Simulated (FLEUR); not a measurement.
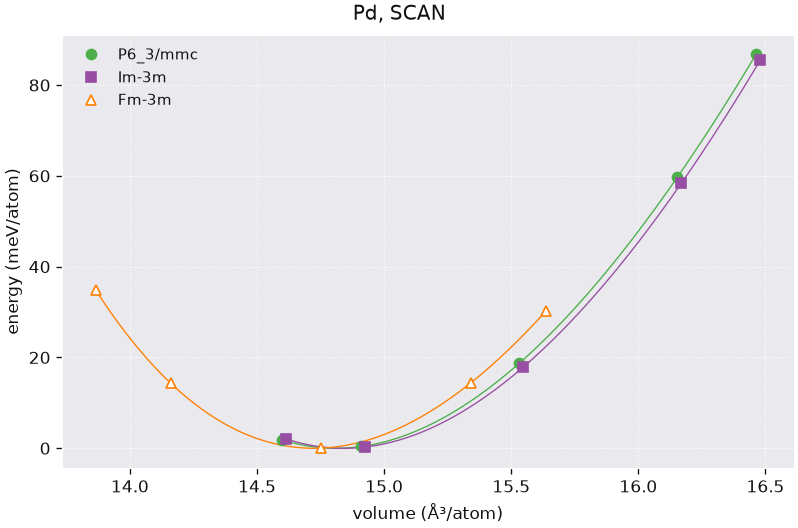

The plot gives the computed energy against volume, with one curve for each structure, for Pd. Each energy curve has its own zero, so the curves don't rank the structures.

Computed with FLEUR MaX-R8.1 (later development tree): all-electron LAPW DFT, no spin polarisation; energies at scaled volumes of the given cell, shape and fractions fixed, counted from the fit's minimum, third-order Birch-Murnaghan fit. Level: SCAN.

- occupations: Fermi–Dirac
- smearing width: 0.05 eV
- potentials: all electron

Settings that differ: P6_3/mmc: k mesh 11×11×6; Im-3m: k mesh 12×12×12; Fm-3m: k mesh 12×12×12.

Order the curves by fitted equilibrium volume, smallest first.

Answer. Fm-3m 14.724, P6_3/mmc 14.811, Im-3m 14.841 Å³/atom.

Note: the atomic fractions, and in a volume scan the shape, are frozen while scaling, which makes layered, chain and framework solids too stiff.

The computed values:

P6_3/mmc:
| volume (Å³/atom) | energy (meV/atom) |
| --- | --- |
| 14.60 | 1.84 |
| 14.91 | 0.40 |
| 15.53 | 18.69 |
| 16.15 | 59.64 |
| 16.46 | 86.78 |

Im-3m:
| volume (Å³/atom) | energy (meV/atom) |
| --- | --- |
| 14.61 | 2.09 |
| 14.93 | 0.28 |
| 15.55 | 17.86 |
| 16.17 | 58.34 |
| 16.48 | 85.48 |

Fm-3m:
| volume (Å³/atom) | energy (meV/atom) |
| --- | --- |
| 13.865 | 34.86 |
| 14.160 | 14.33 |
| 14.750 | 0.04 |
| 15.340 | 14.35 |
| 15.635 | 30.13 |
